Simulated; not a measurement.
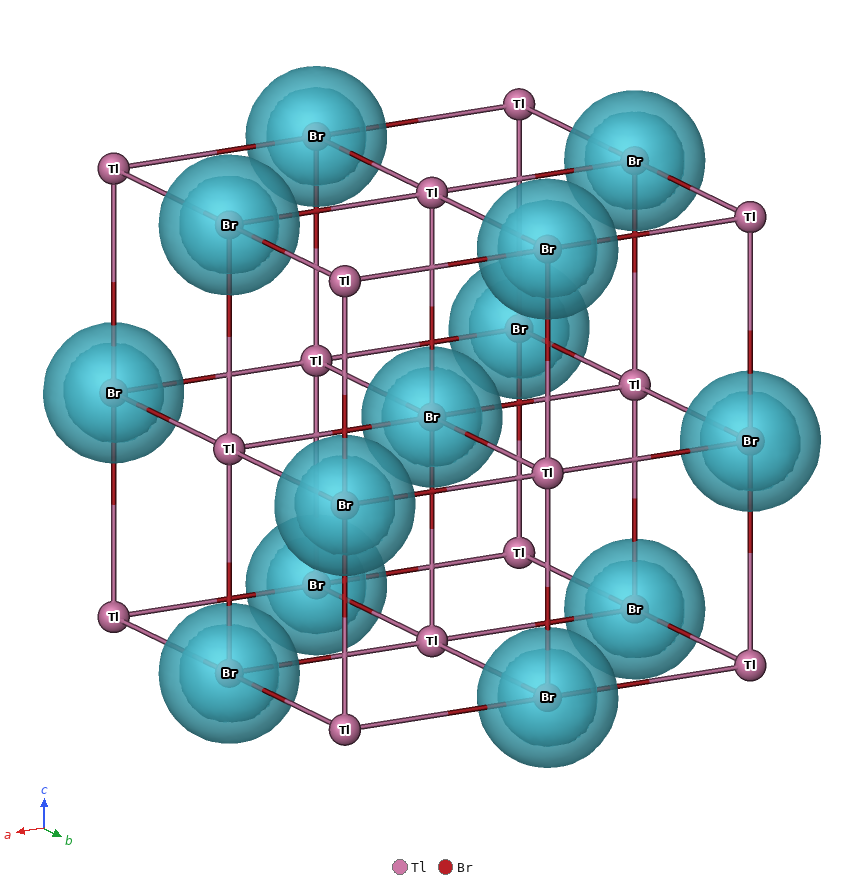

Figure 1: TlBr. Isosurface of the ELF at 0.85 (cyan), seen at an oblique angle. Core shells and regions of very low density are left out. Sticks mark near contacts.

Space group Fm-3m; a cell that goes back to a database of computed crystals (as listed there, or changed since), not necessarily the ambient phase.

All numbers below come from Kohn-Sham DFT of a periodic cell, BLYP, built-in PAW.

Input file:

```
crystal:
  lattice:
    - [7.00284448, 0.0, 0.0]
    - [0.0, 7.00284448, 0.0]
    - [0.0, 0.0, 7.00284448]
  atoms:
    - { symbol: Tl, position: [0.0, 0.0, 0.0] }
    - { symbol: Tl, position: [0.0, 0.5, 0.5] }
    - { symbol: Tl, position: [0.5, 0.0, 0.5] }
    - { symbol: Tl, position: [0.5, 0.5, 0.0] }
    - { symbol: Br, position: [0.5, 0.0, 0.0] }
    - { symbol: Br, position: [0.0, 0.5, 0.0] }
    - { symbol: Br, position: [0.0, 0.0, 0.5] }
    - { symbol: Br, position: [0.5, 0.5, 0.5] }
hamiltonian:
  xc: blyp
  pseudopotentials: { kind: paw }
kpoints:
  mp_grid: { grid: [4, 4, 4] }
scf:
  occupations: { method: gaussian, width: 0.1 }
output:
  forces: true
  stress: true
  eigenvalues: true
  write_density: true
  write_potential: true
  elf: true
  volumetric_format: npy
```

Launched as:

```sh
dft run input.yaml --threads 4 --pin off --max-ram 11264MiB --backend cpu --events-out ev --progress --plain --runs-dir out
```

Below, planes, directions and counts refer to the conventional cell (a = 7.00 Å, b = 7.00 Å, c = 7.00 Å, α = 90.00°, β = 90.00°, γ = 90.00°).

> Where are the electrons localised?

At this value the surface marks out four regions wrapped around Br (the valence shell of each), counted in one cell of 8 atoms. Regions shared between cells count once.

Values along some short contacts:
Tl–Br (3.50 Å): the ELF is about 0.10 at the midpoint: no shared electron pair shows on this line.

The run behind this (8 atoms in its input) needed 2.8 s (wall time) on 4 threads of Arm Neoverse V2, with a peak memory of 0.75 GiB. The host was shared, and the program was a development build.
